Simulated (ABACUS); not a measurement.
Run report: BAs, geometry relaxation (part 3 of 3)

BAs (F-43m, 2 atoms in the cell); Kohn-Sham DFT of a periodic cell, PBE, unnamed-code NC PBE, no spin polarisation (ABACUS 3.10.1); cutoff 1360.57 eV, 9×9×9 k-mesh, fermi-dirac of 0.05 eV. The structure derives from an entry of the Crystallography Open Database.

Geometry of the input (Å; fractional positions):
```
0.0000  2.3885  2.3885
2.3885  0.0000  2.3885
2.3885  2.3885  0.0000
As 0.2500  0.2500  0.2500
B  0.0000  0.0000  0.0000
```

Standard output, continued
```
 ---------------------------------------------------------
 Use Systematically Improvable Atomic bases
 ---------------------------------------------------------
 ELEMENT ORBITALS        NBASE       NATOM       XC
 As      2s2p2d-7au      18          1
 B       2s2p1d-7au      13          1
 ---------------------------------------------------------
 Initial plane wave basis and FFT box
 ---------------------------------------------------------
 -------------------------------------------
 SELF-CONSISTENT :
 -------------------------------------------
 START CHARGE      : atomic
 ITER       ETOT/eV          EDIFF/eV         DRHO
 GE1     -2.96668607e+03   0.00000000e+00   7.5827e-02
 GE2     -2.96705455e+03  -3.68487322e-01   3.0090e-02
 GE3     -2.96710450e+03  -4.99428448e-02   7.8700e-03
 GE4     -2.96710504e+03  -5.48010492e-04   5.2925e-04
 GE5     -2.96710505e+03  -5.81031677e-06   1.2710e-04
 GE6     -2.96710505e+03  -2.12067062e-07   1.3648e-05
 GE7     -2.96710505e+03  -3.28228579e-09   2.1500e-06
 GE8     -2.96710505e+03  -3.58081603e-10   6.8319e-08
----------------------------------------------------------------
 TOTAL-STRESS (KBAR)
----------------------------------------------------------------
        -0.4260329116         0.0000000000        -0.0000000000
         0.0000000000        -0.4260329116        -0.0000000000
         0.0000000000        -0.0000000000        -0.4260329116
----------------------------------------------------------------
 TOTAL-PRESSURE: -0.426033 KBAR
```

File mulliken.txt
```
 0
CALCULATE THE MULLIkEN ANALYSIS FOR EACH ATOM
 Total charge:	18
Decomposed Mulliken populations
0                             Zeta of As              Spin 1
s                                      0              1.7454
s                                      1              0.0285
SUM OVER M+Zeta                                       1.7739

pz                                     0              0.9256
px                                     0              0.9075
py                                     0              0.9825
SUM OVER M                                            2.8157
pz                                     1             -0.0614
px                                     1             -0.0320
py                                     1             -0.0289
SUM OVER M                                           -0.1223
SUM OVER M+Zeta                                       2.6934

dz^2                                   0              1.9997
dxz                                    0              1.9991
dyz                                    0              1.9990
dx^2-y^2                               0              1.9997
dxy                                    0              1.9991
SUM OVER M                                            9.9966
dz^2                                   1              0.0591
dxz                                    1              0.0757
dyz                                    1              0.0788
dx^2-y^2                               1              0.0334
dxy                                    1              0.0958
SUM OVER M                                            0.3427
SUM OVER M+Zeta                                      10.3393

SUM OVER M+Zeta+L                                    14.8067

Total Charge on atom:                 As             14.8067


1                              Zeta of B              Spin 1
s                                      0              1.3128
s                                      1              0.0156
SUM OVER M+Zeta                                       1.3283

pz                                     0              0.5614
px                                     0              0.5606
py                                     0              0.6109
SUM OVER M                                            1.7330
pz                                     1             -0.0453
px                                     1             -0.0245
py                                     1             -0.0026
SUM OVER M                                           -0.0724
SUM OVER M+Zeta                                       1.6606

dz^2                                   0              0.0395
dxz                                    0              0.0412
dyz                                    0              0.0447
dx^2-y^2                               0              0.0248
dxy                                    0              0.0542
SUM OVER M                                            0.2044
SUM OVER M+Zeta                                       0.2044

SUM OVER M+Zeta+L                                     3.1933

Total Charge on atom:                  B              3.1933
```

Trajectory as extended XYZ (Å, eV, eV/Å), 12 frames, from step=0 to step=11
```
2
Lattice="0.0000 2.3885 2.3885 2.3885 0.0000 2.3885 2.3885 2.3885 0.0000" Properties=species:S:1:pos:R:3:forces:R:3 step=0 energy=-2967.08622 pressure_GPa=5.65
As    1.1943    1.1943    1.1943    0.0000   0.0000   0.0000
B     0.0000    0.0000    0.0000    0.0000   0.0000   0.0000
2
Lattice="0.0000 2.3942 2.3942 2.3942 0.0000 2.3942 2.3942 2.3942 0.0000" Properties=species:S:1:pos:R:3:forces:R:3 step=1 energy=-2967.09232 pressure_GPa=4.57
As    1.1971    1.1971    1.1971    0.0000   0.0000   0.0000
B     0.0000    0.0000    0.0000    0.0000   0.0000   0.0000
2
Lattice="0.0000 2.4047 2.4047 2.4047 0.0000 2.4047 2.4047 2.4047 0.0000" Properties=species:S:1:pos:R:3:forces:R:3 step=2 energy=-2967.10069 pressure_GPa=2.69
As    1.2023    1.2023    1.2023    0.0000   0.0000   0.0000
B     0.0000    0.0000    0.0000    0.0000   0.0000   0.0000
2
Lattice="0.0000 2.4180 2.4180 2.4180 0.0000 2.4180 2.4180 2.4180 0.0000" Properties=species:S:1:pos:R:3:forces:R:3 step=3 energy=-2967.10486 pressure_GPa=0.44
As    1.2090    1.2090    1.2090    0.0000   0.0000   0.0000
B     0.0000    0.0000    0.0000    0.0000   0.0000   0.0000
2
Lattice="0.0000 2.4319 2.4319 2.4319 0.0000 2.4319 2.4319 2.4319 0.0000" Properties=species:S:1:pos:R:3:forces:R:3 step=4 energy=-2967.10306 pressure_GPa=-1.73
As    1.2159    1.2159    1.2159    0.0000   0.0000   0.0000
B     0.0000    0.0000    0.0000    0.0000   0.0000   0.0000
2
Lattice="0.0000 2.4314 2.4314 2.4314 0.0000 2.4314 2.4314 2.4314 0.0000" Properties=species:S:1:pos:R:3:forces:R:3 step=5 energy=-2967.10325 pressure_GPa=-1.66
As    1.2157    1.2157    1.2157    0.0000   0.0000   0.0000
B     0.0000    0.0000    0.0000    0.0000   0.0000   0.0000
2
Lattice="0.0000 2.4305 2.4305 2.4305 0.0000 2.4305 2.4305 2.4305 0.0000" Properties=species:S:1:pos:R:3:forces:R:3 step=6 energy=-2967.10359 pressure_GPa=-1.52
As    1.2152    1.2152    1.2152    0.0000   0.0000   0.0000
B     0.0000    0.0000    0.0000    0.0000   0.0000   0.0000
2
Lattice="0.0000 2.4291 2.4291 2.4291 0.0000 2.4291 2.4291 2.4291 0.0000" Properties=species:S:1:pos:R:3:forces:R:3 step=7 energy=-2967.10401 pressure_GPa=-1.32
As    1.2146    1.2146    1.2146    0.0000   0.0000   0.0000
B     0.0000    0.0000    0.0000    0.0000   0.0000   0.0000
2
Lattice="0.0000 2.4274 2.4274 2.4274 0.0000 2.4274 2.4274 2.4274 0.0000" Properties=species:S:1:pos:R:3:forces:R:3 step=8 energy=-2967.10445 pressure_GPa=-1.06
As    1.2137    1.2137    1.2137    0.0000   0.0000   0.0000
B     0.0000    0.0000    0.0000    0.0000   0.0000   0.0000
2
Lattice="0.0000 2.4255 2.4255 2.4255 0.0000 2.4255 2.4255 2.4255 0.0000" Properties=species:S:1:pos:R:3:forces:R:3 step=9 energy=-2967.10482 pressure_GPa=-0.75
As    1.2127    1.2127    1.2127    0.0000   0.0000   0.0000
B     0.0000    0.0000    0.0000    0.0000   0.0000   0.0000
2
Lattice="0.0000 2.4233 2.4233 2.4233 0.0000 2.4233 2.4233 2.4233 0.0000" Properties=species:S:1:pos:R:3:forces:R:3 step=10 energy=-2967.10502 pressure_GPa=-0.41
As    1.2116    1.2116    1.2116    0.0000   0.0000   0.0000
B     0.0000    0.0000    0.0000    0.0000   0.0000   0.0000
2
Lattice="0.0000 2.4210 2.4210 2.4210 0.0000 2.4210 2.4210 2.4210 0.0000" Properties=species:S:1:pos:R:3:forces:R:3 step=11 energy=-2967.10505 pressure_GPa=-0.04
As    1.2105    1.2105    1.2105    0.0000   0.0000   0.0000
B     0.0000    0.0000    0.0000    0.0000   0.0000   0.0000
```

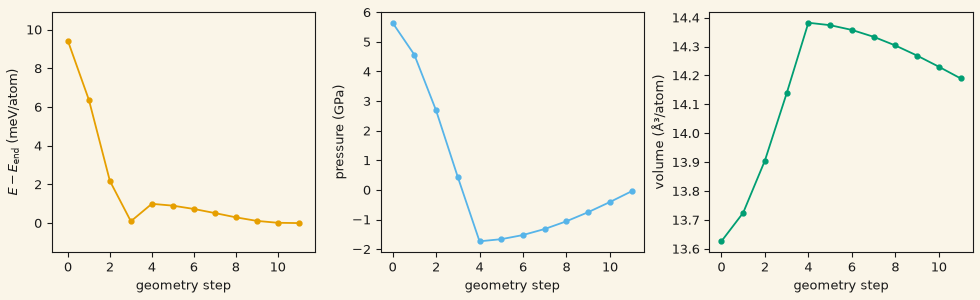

Progress of the relaxation, step by step (steps are counted from 0).

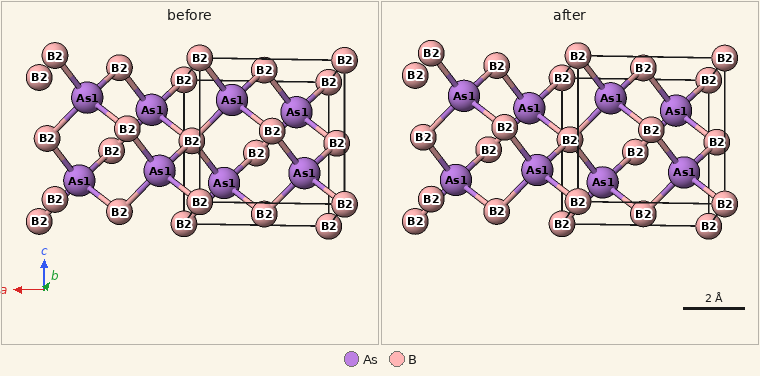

Before (left) and after (right) the relaxation, at one scale (ball-and-stick view of the cell 4 times as large as that of the calculation, set on its symmetry axes, repeated 2 × 1 × 1, seen at an oblique angle). Over 11 geometry steps the energy falls by 9.4 meV per atom. All forces vanish by symmetry, so only the cell relaxes. The pressure goes from 5.65 to −0.04 GPa. The atoms keep their places relative to the cell (all moves are under 0.005 Å). The drawn cell changes as follows: a = b = c 4.777 → 4.842 Å (+1.4 %); the volume changes by +4.1 %. Distances before and after: As1–B2 2.069 → 2.097 Å. The space group stays F-43m (No. 216). (Atoms are counted from 1 in the order of the input.)

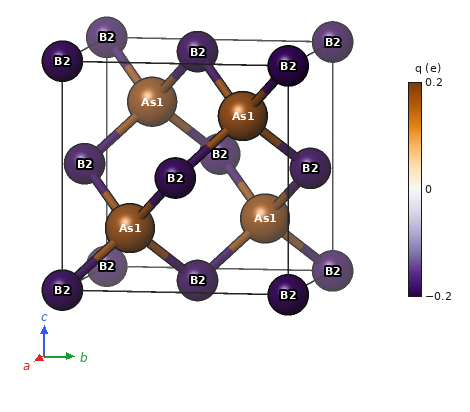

Mulliken charges, as the colour of each atom (ball-and-stick view of the cell 4 times as large as that of the calculation, set on its symmetry axes, seen slightly off an axis; atoms are numbered from 1 in the order of the input). By element: As +0.19 and B −0.19 e.

Results in brief

| quantity | value |
| --- | --- |
| outcome | converged |
| space group (tolerance 0.01 Å) | F-43m (216) |
| electrons treated | 18 |
| free energy | −2967.1050 eV |
| Fermi energy | 11.326 eV |
| gap on the k-point mesh | 1.33 eV |
| pressure | −0.04 GPa |
| final volume | 28.38 Å³ |
| largest force (length of the vector) at the end | under 0.001 eV/Å |
| final cell | a = 3.424 Å, b = 3.424 Å, c = 3.424 Å, α = 60.00°, β = 60.00°, γ = 60.00° |
| hardware | 4 threads of Intel Xeon (Sapphire Rapids), 16 GiB of memory available, shared host |

Points of doubt noted for this run: home made orbitals.
